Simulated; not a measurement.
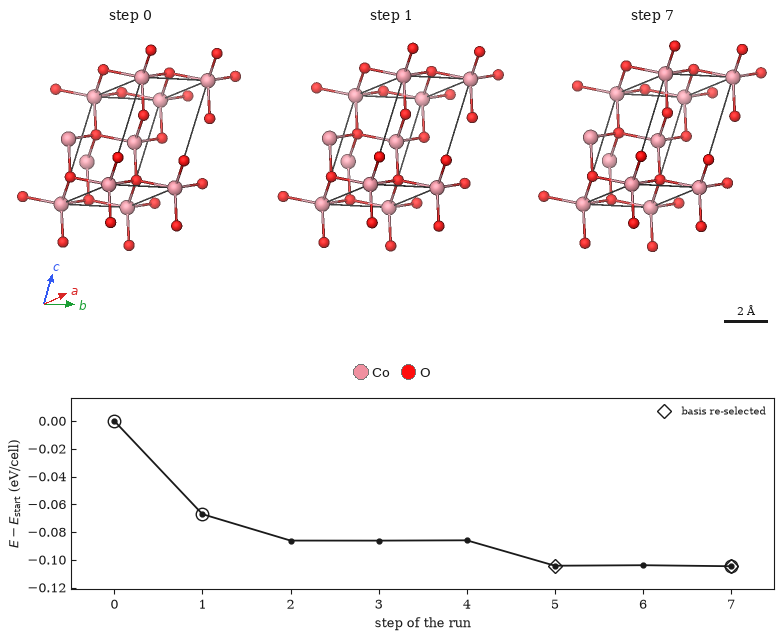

Frames of a relaxation of solid CoO (set up in R3m) (coarse preliminary run), marked on the history of the run. The picture is a ball-and-stick view of the reduced cell, seen from a free direction. Lengths and directions refer to the drawn axes.

Theory: DFT PBE+U, scalar-relativistic, plane waves, PAW.

The input:
```yaml
crystal:
  lattice:
    - [1.6022198417, 0.9250420569, 5.1329417806]
    - [-1.6022198417, 0.9250420569, 5.1329417806]
    - [0.0, -1.8500841138, 5.1329417806]
  atoms:
    - { symbol: Co, position: [0.99948773, 0.99948773, 0.99948773], spin: -2.56 }
    - { symbol: Co, position: [0.49949059, 0.49949059, 0.49949059], spin: 2.56 }
    - { symbol: O, position: [0.37549553, 0.37549553, 0.37549553] }
    - { symbol: O, position: [0.8755255, 0.8755255, 0.8755255] }
basis:
  ecutwfc: 420
kpoints:
  mp_grid: { grid: [6, 6, 6] }
hamiltonian:
  xc: pbe
  hubbard: { sites: [{ species: Co, l: d, u_eff: 3.32 }] }
scf:
  occupations: { method: gaussian, width: 0.1 }
output:
  forces: true
  stress: true
  eigenvalues: true
  populations: true
magnetization:
  spin_polarized: true
relax:
  adjacent_minimum: "off"
  f_tol: 0.05
  max_steps: 80
  cell: { stress_tol: 0.5 }
```

Launched with:
```bash
dft run input.yaml --threads 1 --pin off --max-ram 2560MiB --backend cpu --events-out ev --progress --plain --runs-dir out
```

What happens along the run?

The energy falls by 0.105 eV per cell of the calculation in 5 accepted moves (7 points after the start). The largest force component goes from 0.1 to 0.0015 eV/Å. The pressure goes from 10.47 to 0.09 GPa. The SCF was repeated twice at an unchanged geometry on a basis and grid sized afresh for the cell, which shifted the energy by 18.3 meV per cell of the calculation at most. The atoms keep their places relative to the cell (all moves are under 0.005 Å). The volume changes by +7.3 %, with a = b 3.204 → 3.273 Å (+2.1 %), c 5.456 → 5.608 Å (+2.8 %), α 72.9° → 73.0°, β 72.9° → 73.0°. Near-neighbour distances that change, for instance: Co1–O4 1.909 → 1.964 Å, Co1–O3 1.963 → 2.007 Å. The space group, which depends on the tolerance, stays R3m (No. 160). Energy changes below include the shifts from bases selected anew. From step 0 to 1: volume +3.4 %, energy −67.1 meV per cell of the calculation. From step 1 to 7: volume +3.8 %, energy −37.5 meV per cell of the calculation.

| step | E − E(0), meV/atom | largest force component, eV/Å | pressure, GPa | volume, Å³/atom | note |
| --- | --- | --- | --- | --- | --- |
| 0 | 0.00 | 0.1025 | 10.47 | 11.411 |  |
| 1 | -16.78 | 0.0837 | 5.00 | 11.794 |  |
| 2 | -21.54 | 0.0369 | 0.35 | 12.166 |  |
| 3 | -21.54 | 0.0160 | 0.27 | 12.172 |  |
| 4 | -21.49 | 0.0003 | 0.00 | 12.196 |  |
| 5 | -26.06 | 0.0008 | 0.60 | 12.196 | same geometry, new basis |
| 6 | -25.97 | 0.0015 | 0.08 | 12.245 |  |
| 7 | -26.15 | 0.0015 | 0.09 | 12.245 | same geometry, new basis |

Timing: a run of the PBE+U cell relaxation behind this (4 atoms in its input) needed 1.8 min (wall time) on one thread of Intel Xeon Platinum 8259CL (Skylake/Cascade Lake), with a peak memory of 0.48 GiB. The host was shared with other jobs. The program was a development build.
